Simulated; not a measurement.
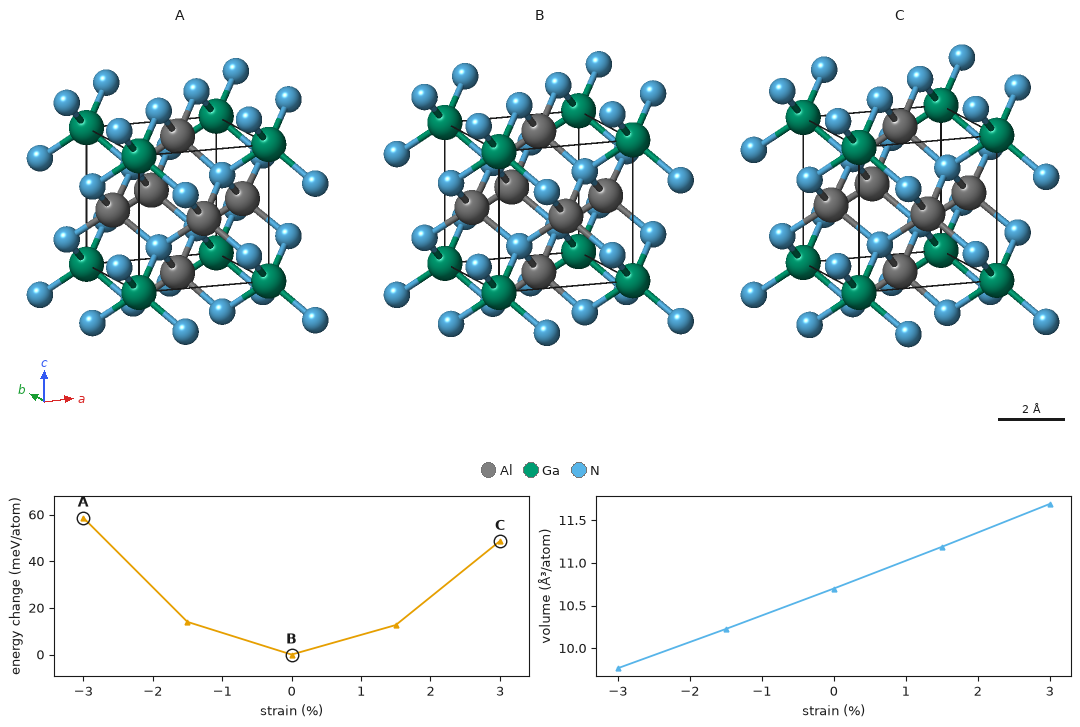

Members of a series of calculations on a crystal of Al3GaN4 (set up in P-43m), marked on the first curve. Style: ball-and-stick. Shown: the cell of the calculation, slightly off an axis.

The calculation used DFT PBEsol, scalar-relativistic, plane waves, PAW. Settings: plane-wave cutoff 420 eV; k-point mesh 6 × 6 × 6; occupations gaussian; smearing width 0.02 eV; no spin polarisation.

### Describe the series.

Equal strain along all axes, cell held, atoms relaxed. A (strain −3.0 %): energy change 58.7 meV/atom, volume 9.76 Å³ per atom. B (strain 0.0 %): energy change 0.0 meV/atom, volume 10.70 Å³ per atom. C (strain 3.0 %): energy change 48.7 meV/atom, volume 11.69 Å³ per atom. The rest compares A with C. Cell: a = b = c 4.275 → 4.539 Å (+6.2 %). Volume +19.7 %. Near-neighbour distances before and after: Ga–N 1.891 → 2.007 Å, Al–N 1.838 → 1.952 Å.

Wall time of the runs with 8 atoms in the input, where recorded: PBEsol single point, 3.3 s; PBEsol relaxation (4 runs), 5.2 to 7.9 s each. They ran on 2 threads of Arm Neoverse V1. This isn't a like-for-like benchmark. The hosts were shared with other jobs. The program was a development build.
